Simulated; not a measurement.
System: K$_{2}$TcCl$_{6}$.

Space group Fm-3m; spin-polarised. Net moment 3.0 μB in the 9-atom cell of the calculation; not all magnetic orders were tried. The cell comes from a database of computed structures, not from a measurement.

```cif
data_structure
_symmetry_space_group_name_H-M 'P 1'
_symmetry_Int_Tables_number 1
_cell_length_a 9.8255
_cell_length_b 9.8255
_cell_length_c 9.8255
_cell_angle_alpha 90.000
_cell_angle_beta 90.000
_cell_angle_gamma 90.000
_cell_volume 948.56
loop_
_atom_site_label
_atom_site_type_symbol
_atom_site_fract_x
_atom_site_fract_y
_atom_site_fract_z
_atom_site_occupancy
K1 K 0.75000 0.25000 0.25000 1
K2 K 0.25000 0.75000 0.25000 1
K3 K 0.25000 0.25000 0.75000 1
K4 K 0.75000 0.75000 0.75000 1
K5 K 0.25000 0.25000 0.25000 1
K6 K 0.75000 0.75000 0.25000 1
K7 K 0.75000 0.25000 0.75000 1
K8 K 0.25000 0.75000 0.75000 1
Tc1 Tc 0.00000 0.00000 0.00000 1
Tc2 Tc 0.50000 0.50000 0.00000 1
Tc3 Tc 0.50000 0.00000 0.50000 1
Tc4 Tc 0.00000 0.50000 0.50000 1
Cl1 Cl 0.50000 0.25981 0.00000 1
Cl2 Cl 0.00000 0.75981 0.00000 1
Cl3 Cl 0.00000 0.25981 0.50000 1
Cl4 Cl 0.50000 0.75981 0.50000 1
Cl5 Cl 0.00000 0.00000 0.24019 1
Cl6 Cl 0.50000 0.50000 0.24019 1
Cl7 Cl 0.50000 0.00000 0.74019 1
Cl8 Cl 0.00000 0.50000 0.74019 1
Cl9 Cl 0.50000 0.00000 0.25981 1
Cl10 Cl 0.00000 0.50000 0.25981 1
Cl11 Cl 0.00000 0.00000 0.75981 1
Cl12 Cl 0.50000 0.50000 0.75981 1
Cl13 Cl 0.00000 0.24019 0.00000 1
Cl14 Cl 0.50000 0.74019 0.00000 1
Cl15 Cl 0.50000 0.24019 0.50000 1
Cl16 Cl 0.00000 0.74019 0.50000 1
Cl17 Cl 0.75981 0.00000 0.00000 1
Cl18 Cl 0.25981 0.50000 0.00000 1
Cl19 Cl 0.25981 0.00000 0.50000 1
Cl20 Cl 0.75981 0.50000 0.50000 1
Cl21 Cl 0.24019 0.00000 0.00000 1
Cl22 Cl 0.74019 0.50000 0.00000 1
Cl23 Cl 0.74019 0.00000 0.50000 1
Cl24 Cl 0.24019 0.50000 0.50000 1
```

Theory: DFT r2SCAN, scalar-relativistic, plane waves, PAW.

Question: Which states lie at the band edges, or at the Fermi level if it is a metal?

Answer: It is gapped, with a Kohn–Sham gap of 1.9 eV at the computed k-points.
- The top of the valence band: Cl 3p (55 %) and Tc 4d (45 %) by Löwdin projection on a minimal orbital set; in space Cl about 60 %, Tc about 40 % and K little.
- The bottom of the conduction band: Tc 4d (80 %) and Cl 3p (20 %) by Löwdin projection on a minimal orbital set; in space Tc about 60 %, Cl about 40 % and K little.

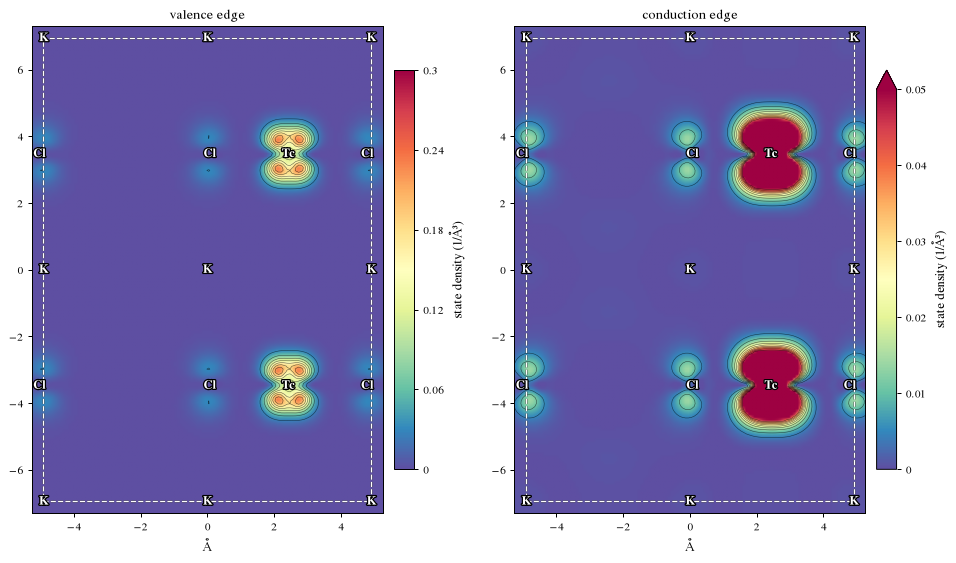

Computed densities of these states (windows −0.6 to 0.0 eV and +1.9 to +2.5 eV about the valence-band maximum) on the (011) plane of the conventional cell.

In a PAW calculation such maps are meaningful between the atoms, not at the nuclei.

Timing: of two timed runs behind this (inputs of 9 atoms), the shorter needed 62 s of wall time and the longer 2.9 min, on 2 threads of Arm Neoverse N1. Launch command: `dft run input.yaml --threads 2 --pin off --max-ram 4096MiB --backend cpu --events-out ev --progress --plain --runs-dir out`. The hosts were shared, and the program was a development build.
